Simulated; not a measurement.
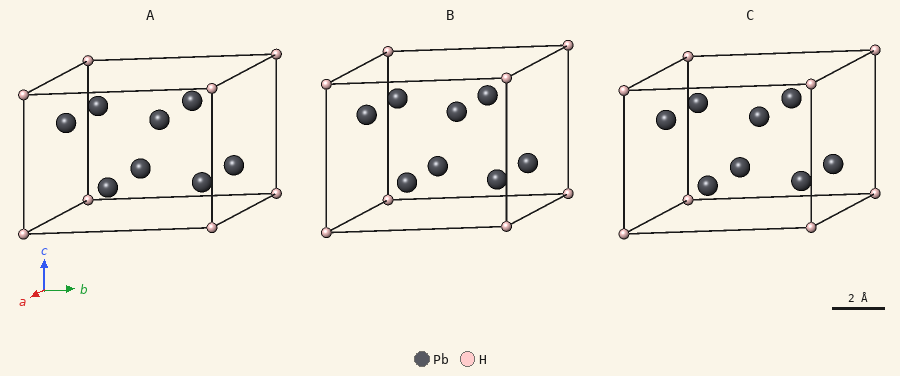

3 geometries from one relaxation of a crystal of HPb₈ (set up in P-3m1) (coarse preliminary run), in shuffled order. A ball-and-stick model of the cell of the calculation, seen slightly off an axis.

Case: 1 H put on empty site 1 of 4 host cells, relaxed.

Theory: DFT PBE, scalar-relativistic, plane waves, PAW. Settings: plane-wave cutoff 420 eV; k-point mesh 3 × 3 × 4; occupations gaussian; smearing width 0.1 eV; no spin polarisation; cell and atoms relaxed; force threshold 0.0325 eV/Å; at most 70 steps.

> Put them in the order of the run, from the start to the converged end.

B, C, A. They are steps 0, 3, 6, at +19.9 meV per atom, +4.9 meV per atom relative to the last. After 5 accepted moves (6 points after the start) the energy has fallen by 19.9 meV per atom. The largest force component goes from 0.056 to 0.017 eV/Å. Pressure: 1.12 GPa at the start and −0.04 GPa at the end. The SCF was repeated once at an unchanged geometry on a basis and grid sized afresh for the cell, which shifted the energy by 0.2 meV per atom at most. The largest moves relative to the cell, 0.068 Å, are those of Pb atoms. H stays in place. Cell: a = b 7.084 → 7.408 Å (+4.6 %), c 5.849 → 5.488 Å (−6.2 %). Volume +2.6 %. The space group stays P-3m1 (No. 164). Cost: 28 s on 2 threads of INTEL(R) XEON(R) PLATINUM 8581C CPU @ 2.10GHz (Emerald Rapids) (shared host), peak memory 0.69 GiB.

Limits of the set-up: without a dispersion correction the spacing of layers or molecules that only dispersion holds together is unreliable.
